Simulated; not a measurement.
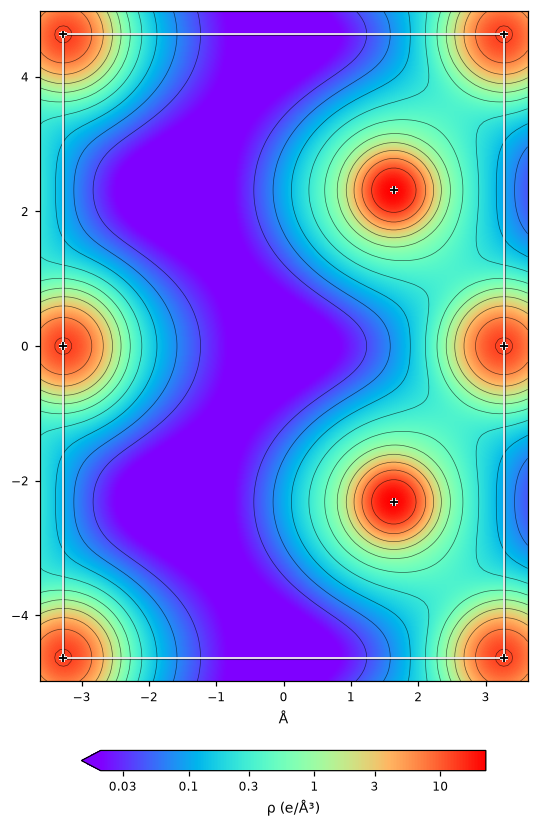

The valence pseudo-density on a plane through atoms (crosses mark nuclei in the plane).

All numbers below come from an electronic-structure code, DFT PBE+D3(BJ), scalar-relativistic, plane waves, PAW.

Candidates:
A. TiIn₆Sb₆Cl₄ (slab), a = 9.26 Å, b = 6.55 Å, c = 25.88 Å, α = 90.00°, β = 90.00°, γ = 90.00°. Relaxed with some atoms or directions held in place (force components of up to 0.7 eV/Å remain); computed without spin polarisation.
B. InSb, a = 6.55 Å, b = 6.55 Å, c = 6.55 Å, α = 90.00°, β = 90.00°, γ = 90.00°. Space group F-43m.

Question: Which system is this?

Answer: Candidate B: InSb on the (101) plane of the conventional cell, which holds In and Sb. In–Sb (2.83 Å): ρ at the midpoint is about 0.35 e/Å³.

Wall times: PBE+D3(BJ) cell relaxation (2 atoms), 9.5 s; PBE+D3(BJ) relaxation (17 atoms), 17 min. They ran on 4 threads of Arm Neoverse V2. Each time covers all that its run computed. The hosts were shared, and the program was a development build.
